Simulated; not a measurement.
Cell and atoms:

```
In Sb
1.0
     3.85809    0.00000    0.00000
     0.00000    3.85809    0.00000
     0.00000    0.00000    3.85809
In Sb
1 1
Direct
  0.00000 0.00000 0.00000
  0.50000 0.50000 0.50000
```

**What would you see if this were drawn?**

The structure is one of InSb. Its lattice is primitive cubic, its space group Pm-3m (No. 221). Type of structure: caesium chloride (CsCl, B2) type. It has 2 atoms to the cell (1 In, 1 Sb). Each In atom has eight Sb in a cubic arrangement at 3.34 Å around it. Around each Sb lie eight In in a cubic arrangement at 3.34 Å. The bonds build a three-dimensional framework.

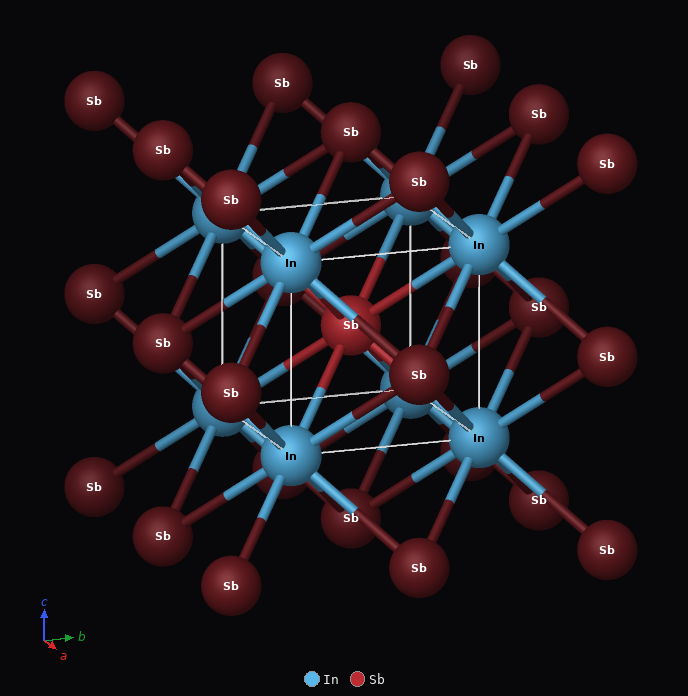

View slightly off an axis, drawn as a ball-and-stick model. The frame is the conventional unit cell; atoms at its boundary are shown with their periodic copies. Atoms of adjacent cells appear where they bond to atoms in the box, in fainter colours. Colours: indium blue, antimony red.

Origin of the cell: a structure as deposited in the Crystallography Open Database, with elements exchanged, so it need not be a known form of the compound. The cell was then strained or its atoms displaced on purpose. A calculation with the program used it as input.

Timing: the PBE single point behind this (2 atoms in its input) took 14 s of wall time on one thread (processor not recorded). Command: `dft run input.yaml --threads 1 --pin off --max-ram 1331MiB --backend cpu --events-out ev --progress --plain --runs-dir out`. The program was a development build.
